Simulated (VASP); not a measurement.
**Energy of Cu along an even scaling of the cell**

System: Cu (Fm-3m, 1 atom in the cell).
Method: Kohn-Sham DFT of a periodic cell, PBEsol, VASP PAW PBE potentials, recommended, no spin polarisation (VASP 6.6.1).

The 7 runs differ only in the geometry, by an even scaling of the cell at fixed fractional positions. The structure derives from an entry of the Crystallography Open Database.

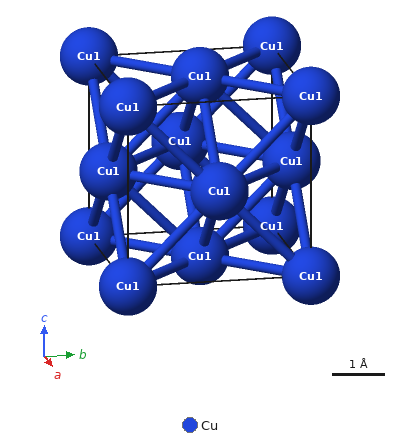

Figure 1. The structure of run 4 (ball-and-stick view of the cell 4 times as large as that of the calculation, set on its symmetry axes, seen slightly off an axis; atoms are numbered from 1 in the order of the input).

**INCAR of run 4**
```
ALGO = Normal
EDIFF = 1E-7
ENCUT = 520
GGA = PS
ISIF = 2
ISMEAR = -1
LASPH = True
LCHARG = False
LREAL = False
LWAVE = False
NBANDS = 12
NELM = 80
PREC = Accurate
SIGMA = 0.05
```

**KPOINTS of run 4**
```
k-points
0
Gamma
  13 13 13
```

**POSCAR of run 4**
```
Cu
1.0
    0.0000000000      1.8075000000      1.8075000000
    1.8075000000      0.0000000000      1.8075000000
    1.8075000000      1.8075000000      0.0000000000
Cu
1
Direct
    0.0000000000      0.0000000000      0.0000000000
```

Command:
```bash
cat potpaw_PBE.64/Cu/POTCAR > POTCAR
mpirun -np 1 vasp_std > vasp.out
```

Lattice vectors (Å) and fractional positions of run 4:
```
   0.000000    1.807500    1.807500
   1.807500    0.000000    1.807500
   1.807500    1.807500    0.000000
Cu  0.000000  0.000000  0.000000
```

Run 5 differs from it as follows:
```diff
-    0.0000000000      1.8075000000      1.8075000000
-    1.8075000000      0.0000000000      1.8075000000
-    1.8075000000      1.8075000000      0.0000000000
+    0.0000000000      1.8194705475      1.8194705475
+    1.8194705475      0.0000000000      1.8194705475
+    1.8194705475      1.8194705475      0.0000000000
```

**Results, with one run withheld**

| run | volume per atom (Å³) | free energy per atom, from the lowest run given (meV) | pressure (GPa) |
| --- | --- | --- | --- |
| 1 | 11.102 | 3.20 | 3.95 |
| 2 | 11.338 | 0.00 | 0.24 |
| 3 | 11.574 | 1.94 | −3.02 |
| 4 | 11.810 | 8.42 | −5.91 |
| 5 | 12.047 | ? | ? |
| 6 | 12.283 | 32.88 | −10.69 |
| 7 | 12.519 | 49.99 | −12.66 |

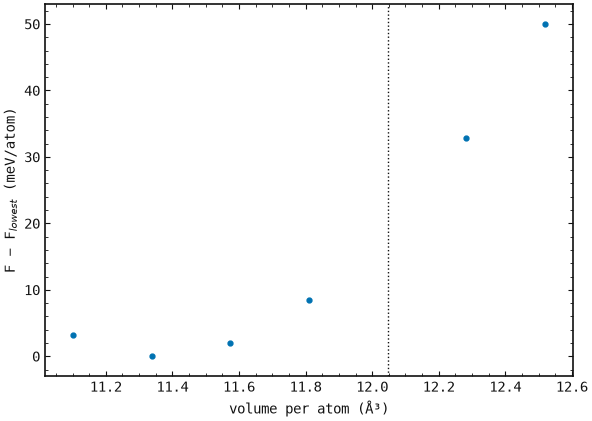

Figure 2. Free energy per atom of the runs given; the dotted line marks run 5.

Fit the runs given and predict run 5.

A cubic polynomial in V^(−2/3) (the Birch–Murnaghan form), fitted to the 6 runs given, misses them by at most 0.02 meV per atom. With x = V^(−2/3) − 0.19344 Å⁻², it reads F = 6.4867 − 2925.8 x + 3.2519e+05 x² + 8.5692e+05 x³ (meV per atom). At run 5 it gives 18.91 meV per atom, and the run itself gives 18.89. The slope of the fit gives a pressure −dF/dV of −8.35 GPa there, and the run prints −8.45 GPa. The two needn't agree exactly: the fit is approximate, and the printed stress carries an error of its own. The fit has its minimum at 11.362 Å³ per atom, where V d²F/dV² gives 165 GPa: the bulk modulus at this level, since symmetry fixes the shape and the positions.

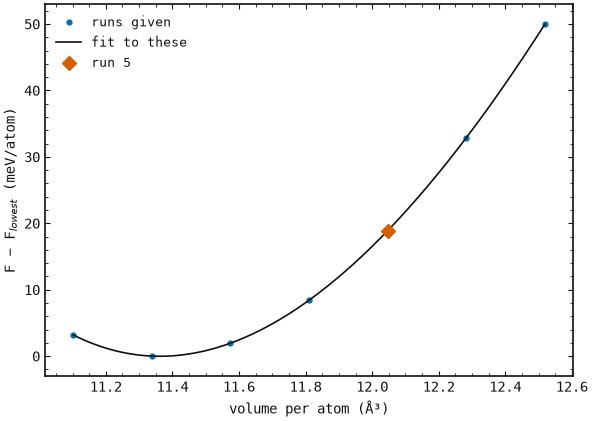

Figure 3. The fit and the withheld run.

**OSZICAR and lines of OUTCAR (run 5)**
```
N       E                     dE             d eps       ncg     rms          rms(c)
DAV:   1     0.405810379718E+02    0.40581E+02   -0.54915E+03  2288   0.153E+03
DAV:   2    -0.403298856584E+01   -0.44614E+02   -0.41028E+02  2064   0.201E+02
DAV:   3    -0.535998555177E+01   -0.13270E+01   -0.13126E+01  2384   0.393E+01
DAV:   4    -0.536846898217E+01   -0.84834E-02   -0.84823E-02  2308   0.283E+00
DAV:   5    -0.536854524195E+01   -0.76260E-04   -0.76259E-04  2376   0.272E-01    0.837E+00
DAV:   6    -0.478003358086E+01    0.58851E+00   -0.18124E+01  2400   0.800E+01    0.453E+00
DAV:   7    -0.430480377333E+01    0.47523E+00   -0.28697E+00  2412   0.318E+01    0.520E-01
DAV:   8    -0.429436813787E+01    0.10436E-01   -0.72360E-03  2468   0.161E+00    0.358E-01
DAV:   9    -0.429207383936E+01    0.22943E-02   -0.13301E-02  2452   0.196E+00    0.241E-02
DAV:  10    -0.429207904766E+01   -0.52083E-05   -0.39195E-05  2928   0.103E-01    0.601E-03
DAV:  11    -0.429208039394E+01   -0.13463E-05   -0.46156E-07  2460   0.108E-02    0.508E-04
DAV:  12    -0.429208037610E+01    0.17844E-07   -0.18311E-08  1412   0.227E-03
   1 F= -.42920804E+01 E0= -.42907160E+01  d E =-.272885E-02
[... from OUTCAR:]
  free energy    TOTEN  =        -4.29208038 eV
  energy without entropy =       -4.28935153  energy(sigma->0) =       -4.29071595
 E-fermi :   7.3160     XC(G=0): -12.7932     alpha+bet :-13.1608
  free  energy   TOTEN  =        -4.2920803761 eV
  energy  without entropy=       -4.2893515276  energy(sigma->0) =       -4.29071595
```

Wall time of the runs: PBEsol equation of state (5 runs), 4.9 to 5.1 s each; PBEsol single point, 5 s. They ran on one MPI rank of Intel Xeon 6975P-C (Granite Rapids). This isn't a like-for-like benchmark. The hosts were shared, so the times are rough.
